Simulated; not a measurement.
Ni (slab)

```yaml
crystal:
  lattice:
    - [2.44882, 0.00000, 0.00000]
    - [-1.22441, 2.12074, 0.00000]
    - [0.00000, 0.00000, 24.99725]
  atoms:
    - { symbol: Ni, position: [0.66667, 0.33333, 0.30003] }
    - { symbol: Ni, position: [0.33333, 0.66667, 0.38002] }
    - { symbol: Ni, position: [0.00000, 0.00000, 0.46001] }
    - { symbol: Ni, position: [0.66667, 0.33333, 0.53999] }
    - { symbol: Ni, position: [0.33333, 0.66667, 0.61998] }
    - { symbol: Ni, position: [0.00000, 0.00000, 0.69997] }
```

Spin-polarised.

The calculation used DFT PBEsol, scalar-relativistic, plane waves, PAW.

Core electrons are frozen (PAW), and the valence fields are smoothed inside the atomic spheres.

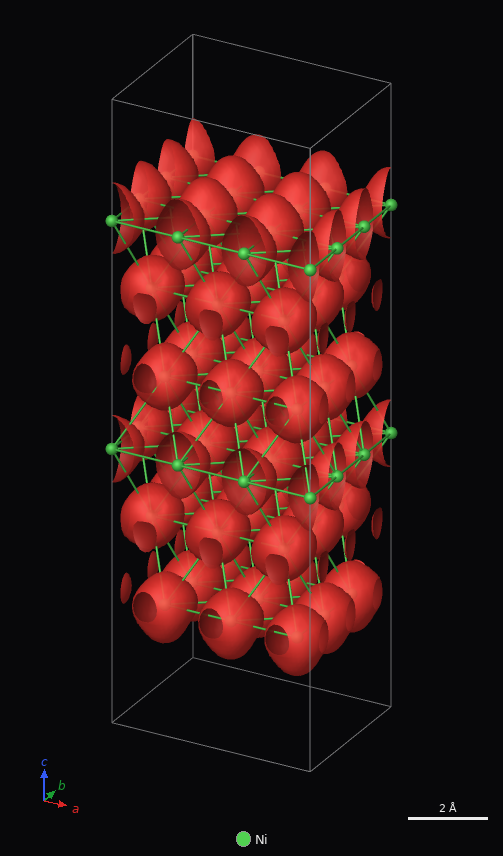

Figure 1. Isosurfaces of the magnetisation density (up minus down) at +0.03 (red) and −0.03 e/Å³ (blue), seen slightly off an axis. Sticks mark near contacts.

Question: Which atoms carry the moments, and with what signs?

Answer: The largest spin moments sit on Ni: +0.7 μB (×6) in one cell of 6 atoms: parallel moments (a ferromagnetic arrangement) in this solution. The cell of the calculation (6 atoms) carries 4.0 μB of net spin moment. Only one sign reaches the isovalue.

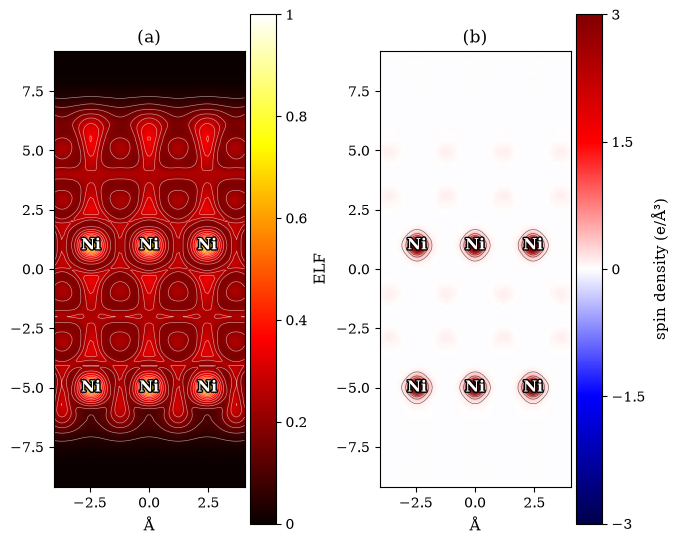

Figure 2. (a) ELF; (b) spin density (up minus down) on the (100) plane of the calculation cell, a cut from vacuum to vacuum.

Question: Describe what can be read from this map.

Answer: The plane passes through Ni nuclei.
Atoms just off the plane (Ni, 0.7 Å away) can leave unmarked features too.
Ni–Ni (2.45 Å): the ELF is about 0.25 at the midpoint (no shared electron pair shows on this line).
The features right at Ni lie inside the PAW spheres, where the map follows smoothed inner orbitals and isn't to be read closely.

Question: Does the calculation give a band gap?

Answer: It is gapless in this calculation (a metal or semimetal).

Timing: the PBEsol single point behind this (6 atoms in its input) took 51 s on 2 threads of Arm Neoverse V2, with a peak memory of 0.64 GiB. Launch command: `dft run input.yaml --threads 2 --pin off --max-ram 5120MiB --backend cpu --events-out ev --progress --plain --runs-dir out`. The host was shared, and the program was a development build.
